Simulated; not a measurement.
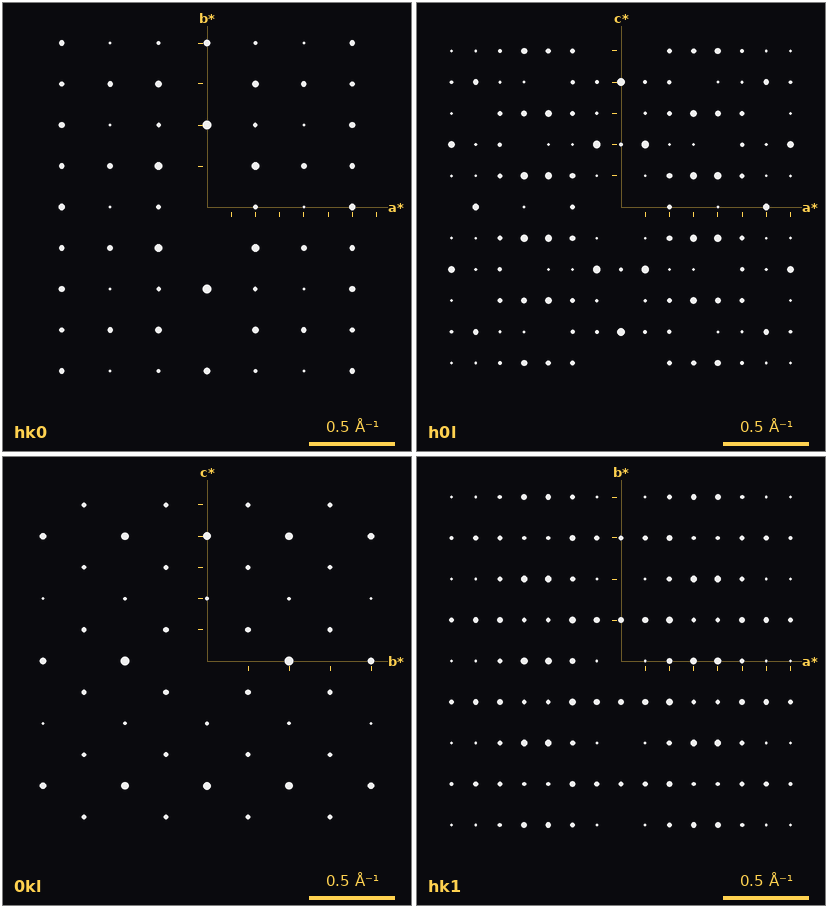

Four undistorted layers of reciprocal space, calculated for a single crystal (X-rays, kinematic |F|², B = 0.5 Å²). Tick marks count the reciprocal lattice steps of the conventional cell along each axis.

The compound is TmNi. Structure: the input geometry of an electronic-structure calculation (not necessarily at equilibrium).

**Read the reciprocal cell and give the direct cell.**

a* = 0.144, b* = 0.243, c* = 0.185 Å⁻¹; the cell is orthorhombic with a = 6.96 Å, b = 4.11 Å, c = 5.40 Å.

**Which reflection conditions do the layers show?**

Reflections are present only under these conditions. hkl: no condition; hk0: h = 2n; h0l: no condition; 0kl: k + l = 2n; h00: h = 2n; 0k0: k = 2n; 00l: l = 2n. The lattice is primitive (P). A few very weak reflections are below the display threshold.

**Which space groups fit?**

The intensities have Laue symmetry mmm (the hk0 layer shows 2mm, hk1 shows 2mm). With these conditions the candidates are Pn2_1a (No. 33), Pnma (No. 62) (symbols for these axes; some are non-standard settings). Diffraction geometry alone does not choose among them; the structure has Pnma.

The run behind this (8 atoms in its input) needed 11 min of wall time on 2 threads (processor not recorded). The program was a development build.
